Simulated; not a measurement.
# Run report: TiSe$_{2}$, single-point calculation

- system: TiSe$_{2}$ (3 atoms in the cell)
- method: DFT LDA+D3(BJ), scalar-relativistic, plane waves, PAW, no spin polarisation

The structure derives from an entry of the Crystallography Open Database. Figures and captions count atoms from 1; the log counts them from 0 in places.

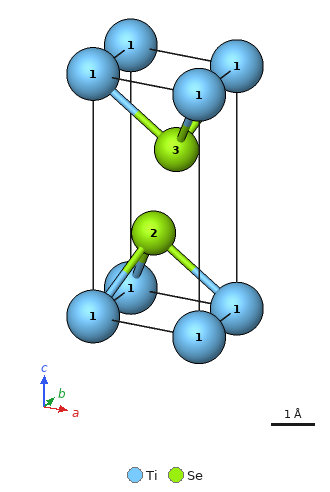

**Figure 1.** The structure as given in the input (ball-and-stick view of the cell of the calculation, seen slightly off an axis; atoms are numbered from 1 in the order of the input). Near neighbours in the crystal (not all of them lie inside the picture): Ti has 6 Se at 2.66 Å; Se has 3 Ti at 2.66 Å.

## Input
```yaml
crystal:
  lattice:
    - [3.5238929084, 0.0, 0.0]
    - [-1.7619464542, 3.0517807789, 0.0]
    - [0.0, 0.0, 5.8509513007]
  atoms:
    - { symbol: Ti, position: [0.0, 0.0, 0.0] }
    - { symbol: Se, position: [0.3333333333, 0.6666666667, 0.2939358186] }
    - { symbol: Se, position: [0.6666666667, 0.3333333333, 0.7060641814] }
basis:
  ecutwfc: 520.0
kpoints:
  mp_grid: { grid: [15, 15, 8] }
hamiltonian:
  xc: lda
  pseudopotentials: { kind: paw }
  dispersion: d3bj
scf:
  occupations: { method: gaussian, width: 0.15 }
output:
  forces: true
  stress: true
  eigenvalues: true
  write_density: true
  write_potential: true
  elf: true
  volumetric_format: npy
```

Launch command:
```bash
dft run input.yaml --threads 2 --pin off --max-ram 4096MiB --backend cpu --events-out ev --progress --plain --runs-dir out
```

## What the program printed
```
Warning: the engine holds no damping parameters fitted to this dispersion correction and functional, so the run takes those fitted to pbe (hamiltonian.dispersion, under Limitations)
Engine: dft, aarch64-unknown-linux-gnu
Pseudopotentials: kind: paw
Pseudopotential: Ti, paw, valence charge 12, recommended cutoff 420 eV (normal), Ti.paw
Pseudopotential: Se, paw, valence charge 16, recommended cutoff 420 eV (normal), Se.paw
Functional definition: SPW92
  exchange = slater_x
  correlation = pw_c
Crystal: 3 atoms, lattice volume = 62.922 Å³
Basis set: ecut = 520 eV, 1713 PW (Γ)
Bands: 27, of which v1, the nominal top of the filled ones, is band 22 counted from 1 (21 counted from 0)
Symmetry: 12 space group operations
Space group: P-3m1 (ITA 164), of the structure as read, at distance tolerance 4.0e-5 Å
k-points: 192 of 1800
Non-local potential: Ti, projectors of the file, l = 0: 3, l = 1: 2, l = 2: 3, l = 3: 1
Non-local potential: Se, projectors of the file, l = 0: 2, l = 1: 2, l = 2: 3, l = 3: 1
PAW form: soft (Blöchl's): semilocal exchange-correlation on the pseudo side does not see the compensation charge
PAW frozen core: Ti, regenerated for the run's functional, and the local potential with it (the file was generated under x = pbe(κ = 0.804, μ = 0.2195149727645171), c = pbe(β = 0.06672455060314922))
PAW frozen core: Se, regenerated for the run's functional, and the local potential with it (the file was generated under x = pbe(κ = 0.804, μ = 0.2195149727645171), c = pbe(β = 0.06672455060314922))
PAW one-centre angular grid: Ti, 590 points (default); XC on 64 Gauss nodes
PAW one-centre angular grid: Se, 590 points (default); XC on 64 Gauss nodes
Initial density: superposition of atomic densities (neutral atoms: chi_scale 0, normalization atom), corrected by the library's trained network
Initial wavefunctions: pseudopotential atomic-orbital guess
Functional: x = slater, c = lda
SCF iter   1: F=—  HF=-13221.134619 eV  |F-HF|=—  |Δ(HF+E_count)|=         —  Δρ=5.74e-3  dr2=1.95e-2  ethr=1.77e-3  ⟨swp⟩=5.1  Hψ=18156  notcnv=0
preconditioner: auto → Kerker (q_TF=auto, 2.570 Å⁻¹)  [metal: Δε(μ)=0.001 eV  Ē_g=6.931 eV  σ=0.150 eV  W_gap=0.00  n_scr=22 (ndim 8)  ℏωp=18.7 eV  f_vac=0.007  D(μ)=1.14/eV (n_scr^D=2)]
SCF iter   2: F=—  HF=-13221.133087 eV  |F-HF|=—  |Δ(HF+E_count)|=   1.53e-3  Δρ=3.07e-3  dr2=5.61e-3  ethr=4.43e-5  ⟨swp⟩=1.0  Hψ=6723  notcnv=0
SCF iter   3: F=—  HF=-13221.132472 eV  |F-HF|=—  |Δ(HF+E_count)|=   6.15e-4  Δρ=5.96e-4  dr2=3.25e-4  ethr=1.28e-5  ⟨swp⟩=1.4  Hψ=5260  notcnv=0
SCF iter   4: F=—  HF=-13221.132410 eV  |F-HF|=—  |Δ(HF+E_count)|=   6.17e-5  Δρ=2.78e-4  dr2=8.71e-5  ethr=7.38e-7  ⟨swp⟩=2.8  Hψ=9585  notcnv=0
SCF iter   5: F=—  HF=-13221.132387 eV  |F-HF|=—  |Δ(HF+E_count)|=   2.29e-5  Δρ=7.25e-5  dr2=5.90e-6  ethr=1.98e-7  ⟨swp⟩=3.0  Hψ=9332  notcnv=0
SCF iter   6: F=—  HF=-13221.132386 eV  |F-HF|=—  |Δ(HF+E_count)|=   1.57e-6  Δρ=2.78e-5  dr2=1.69e-6  ethr=1.34e-8  ⟨swp⟩=2.0  Hψ=9180  notcnv=0
SCF iter   7: F=-13221.132386 eV  HF=-13221.132386 eV  |F-HF|=4.44e-8  |Δ(HF+E_count)|=   2.17e-7  Δρ=6.82e-6  dr2=6.49e-8  ethr=2.27e-10  ⟨swp⟩=6.7  Hψ=30447  notcnv=0
SCF 1 converged in 7 iterations: F = -13221.132386 eV  dr2 = 6.49e-8
  greatest PAW one-centre occupation: 1.000 electrons in one spin orbital (limit 2), on the Se atom at site 2 (counted from 0), in its partial waves of l = 2
```

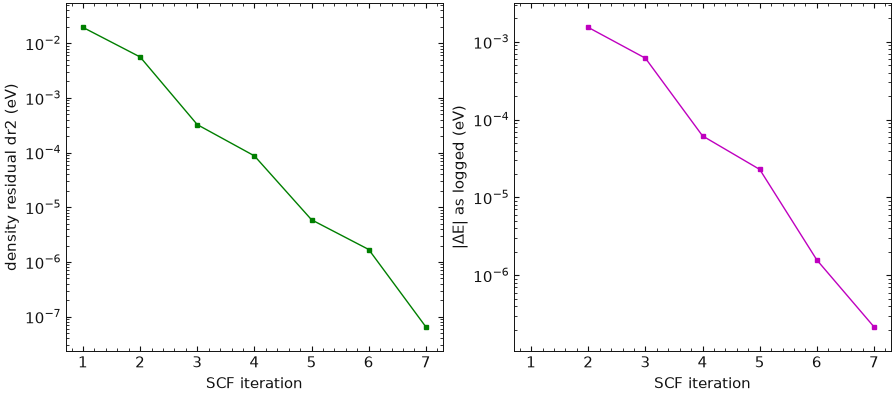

**Figure 2.** Convergence of the self-consistent field: density residual dr2 and size of the energy change against the SCF iteration. The residual falls at every step.

```
SCF converged after 7 iterations
Free energy (F): -13221.132386 eV
Harris-Foulkes:  -13221.132386 eV  (|F-HF|=4.44e-8)
Internal energy: -13221.119293 eV  (E = F + TS)
E sigma→0 (E₀):  -13221.125840 eV
Entropy (-TS):   -0.013092 eV (-4.364 meV/atom)
Fermi energy:    9.918170 eV
--- Per-component energies (eV) ---
  E_band       = -910.166119
  E_kinetic    = 505.710040
  E_local      = -5362.409425  (includes V_loc(G=0)·N_el)
  E_nonlocal   = -1166.300657
  E_hartree    = 2587.480828
  E_xc         = -303.107280
  E_vxc        = -317.648915  (∫ρ·V_xc dr)
  E_paw        = -4652.568937  (= ΣΔE_a)
  E_vpaw       = 255.519731  (= ΣTr[D̂ρ^β])
  E_aug_tail   = -0.000374  (compensation charges beyond the density's cutoff)
  E_ewald      = -4833.358626
  E_disp       = -1.325537  (pairwise vdW)
  E_core_change = 4.760675  (= ΣΔE_core)
  E_smearing   = -0.013092  (= −TS)
  E_closure    = 0.000000  (closes the sum)
  Σ components = -13221.132386   (vs F -13221.132386, Δ=0.00e0)
--- Forces (eV/Å), atoms counted from 1 ---
  atom   1  Ti     0.00000000    -0.00000000     0.00000000
  atom   2  Se     0.00000000    -0.00000000    -2.08200060
  atom   3  Se     0.00000000     0.00000000     2.08200060
  max |Σ_I F_I| component: 4.44e-16 eV/Å
--- Stress (GPa, compression-positive) ---
      -12.521893       0.000000       0.000000
        0.000000     -12.521893      -0.000000
       -0.000000      -0.000000     -18.332148
  P = ⅓ Tr σ = -14.4586 GPa (-144.586 kbar)
--- Band table (eV; the first three rows and the last of 192) ---
  k-point 0: bands = ["-47.0505", "-37.6104", "-37.6104", "-37.6082", "-37.6080", "-37.6068", "-37.6068", "-37.5993", "-37.5993", "-37.5986", "-37.5986", "-23.5601", "-23.5601", "-23.5467", "-4.2004", "-2.3728", "4.3397", "8.2627", "8.2627", "10.2681", "10.5463", "10.5463", "10.5511", "10.7023", "10.7023", "12.4448", "12.4448"]
  k-point 1: bands = ["-47.0505", "-37.6104", "-37.6104", "-37.6082", "-37.6079", "-37.6068", "-37.6068", "-37.5993", "-37.5993", "-37.5986", "-37.5986", "-23.5601", "-23.5601", "-23.5467", "-4.1572", "-2.4580", "4.5220", "8.2867", "8.2867", "9.7352", "10.5394", "10.5394", "10.5939", "10.5939", "10.7475", "12.5680", "12.5680"]
  k-point 2: bands = ["-47.0505", "-37.6104", "-37.6104", "-37.6082", "-37.6079", "-37.6068", "-37.6068", "-37.5993", "-37.5993", "-37.5986", "-37.5986", "-23.5601", "-23.5601", "-23.5468", "-4.0347", "-2.6768", "5.0347", "8.3497", "8.3497", "8.8122", "10.3541", "10.3541", "10.5332", "10.5332", "10.8563", "12.8321", "12.8321"]
  k-point 191: bands = ["-47.0423", "-37.6111", "-37.6097", "-37.6097", "-37.6063", "-37.6063", "-37.6063", "-37.5984", "-37.5980", "-37.5980", "-37.5976", "-23.6179", "-23.6179", "-23.5272", "-2.2106", "-2.2106", "5.6185", "5.6185", "6.2533", "6.6540", "8.1325", "8.1325", "10.9563", "10.9563", "11.3080", "13.4099", "13.4099"]
```

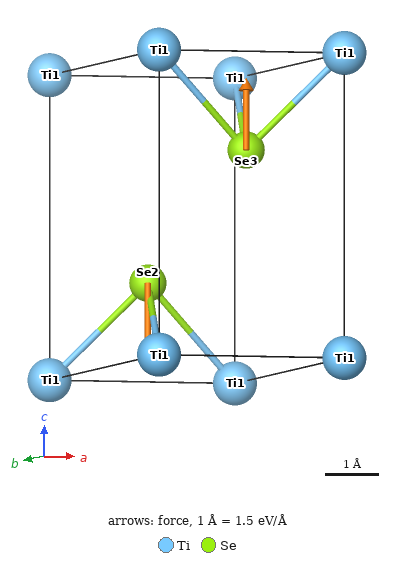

**Figure 3.** Forces on the atoms as orange arrows (ball-and-stick view of the cell of the calculation, seen at an oblique angle; atoms are numbered from 1 in the order of the input). The largest act on Se2, Se3 (2.08 eV/Å). The geometry is not a stationary point of this energy.

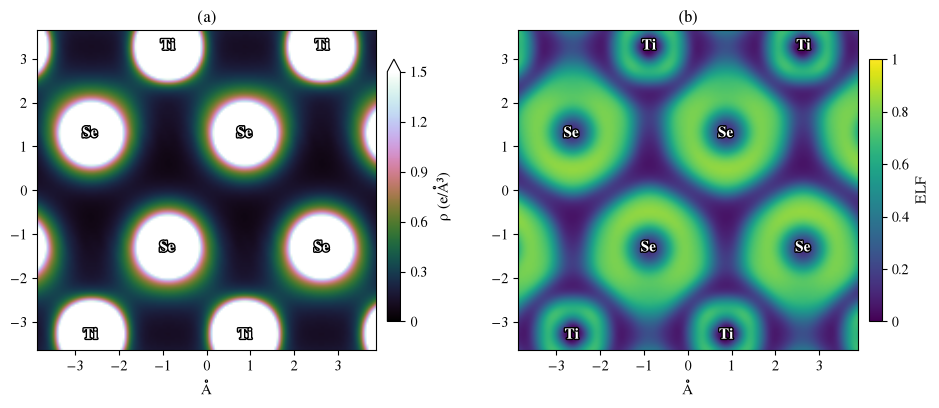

**Figure 4.** (a) valence pseudo-density; (b) ELF on the (101̄) plane of the conventional cell. Atoms in the plane: Ti and Se. Ti–Se (2.66 Å): ρ is about 0.35 e/Å³ halfway; the ELF is about 0.55 at the midpoint (no shared pair; the contact is polar). Away from the nuclei the density in this plane falls to 0.07 e/Å³ at its lowest. The strong features right at Ti lie inside the PAW spheres (semicore, d or f shells) and say nothing about bonding. Core electrons are frozen (PAW), so the fields are smoothed inside the atomic spheres.

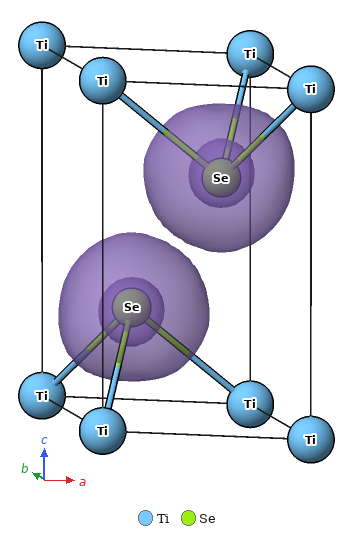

**Figure 5.** Isosurface of the electron localisation function at 0.65 (purple), seen slightly off an axis. Only the valence region is drawn (cores and ρ < 0.01 e/Å³ removed). Sticks mark near contacts. The outline is the cell set on symmetry axes. Profiles from the grid: Ti–Se (2.66 Å): the ELF is about 0.55 at the midpoint; a polar contact without a shared pair, in a metal.

## Summary

| quantity | value |
| --- | --- |
| outcome | converged |
| space group (tolerance 0.01 Å) | P-3m1 (164) |
| electrons treated | 44 |
| free energy | −13221.1324 eV |
| Fermi energy | 9.918 eV |
| gap on the k-point mesh | none (metallic) |
| pressure | −14.46 GPa |
| largest force (length of the vector) | 2.082 eV/Å |
| hardware | 2 threads of Arm Neoverse N1, 98 GiB of memory available, shared host |
| wall time | 25 s (CPU time 50 s) |
| peak memory | 0.58 GiB |

## Notes

Notes on the run: the dispersion correction has no parameters fitted for this combination and takes those fitted for PBE. The cell is under a tension of 14.5 GPa at this level, so it is not at its equilibrium volume.
